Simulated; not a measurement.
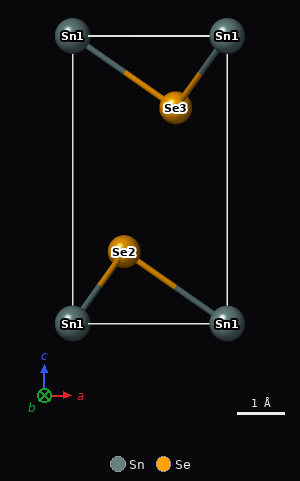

A crystal of SnSe2 (P-3m1): the cell is strained along z alone, with the atoms kept at their fractional coordinates. x, y and z are the Cartesian axes of the input. The picture shows the reference cell. The picture is a ball-and-stick view of the cell of the calculation, seen along the b axis.

Method: DFT PBEsol, scalar-relativistic, plane waves, PAW. (plane-wave cutoff 420 eV; k-point mesh 12 × 12 × 6; occupations gaussian; smearing width 0.05 eV; no spin polarisation). Energies (free energies at the smearing named) are counted from the cell as listed in its source, which wasn't relaxed.

Input file:
```yaml
crystal:
  lattice:
    - [3.8109987816, 0.0, 0.0]
    - [-1.9054993908, 3.3004217586, 0.0]
    - [0.0, 0.0, 6.137]
  atoms:
    - { symbol: Sn, position: [0.0, 0.0, 0.0] }
    - { symbol: Se, position: [0.3333333333, 0.6666666667, 0.25] }
    - { symbol: Se, position: [0.6666666667, 0.3333333333, 0.75] }
basis:
  ecutwfc: 420
kpoints:
  mp_grid: { grid: [12, 12, 6] }
hamiltonian:
  xc: pbesol
scf:
  occupations: { method: gaussian, width: 0.05 }
output:
  forces: true
  stress: true
  eigenvalues: true
  write_density: true
  write_potential: true
  elf: true
  volumetric_format: npy
```

Command:
```bash
dft run input.yaml --threads 1 --pin off --max-ram 2560MiB --backend cpu --events-out ev --progress --plain --runs-dir out
```

Predict the energy profile (the strain: −0.040, −0.030, −0.020, −0.010, 0.000, 0.010, 0.020, 0.030, 0.035, 0.040).

Answer.
```csv
strain,ΔE (meV/atom)
−0.040,35.9
−0.030,24.2
−0.020,14.3
−0.010,6.3
0.000,0.0
0.010,−4.6
0.020,−7.4
0.030,−8.6
0.035,−8.6
0.040,−8.2
```

Of the computed points the lowest is at the strain 0.03, −8.6 meV/atom. The end points stand at 35.9 meV/atom (−0.04) and −8.2 meV/atom (0.04). The unrelaxed reference is under a pressure of 2.2 GPa, which tilts the curve. The distortion keeps the space group P-3m1. At the strain −0.04 the cell of the drawing goes c 6.137 → 5.892 Å.

Limits of the set-up: layers or molecules are held without a dispersion correction, so any spacing between them is unreliable.

Cost: 10 of the runs behind this (PBEsol single point; inputs of 3 atoms) needed 12 to 23 s of wall time each (median 15 s), on one thread of Intel Xeon Platinum 8259CL (Skylake/Cascade Lake). The hosts were shared with other jobs. The program was a development build.
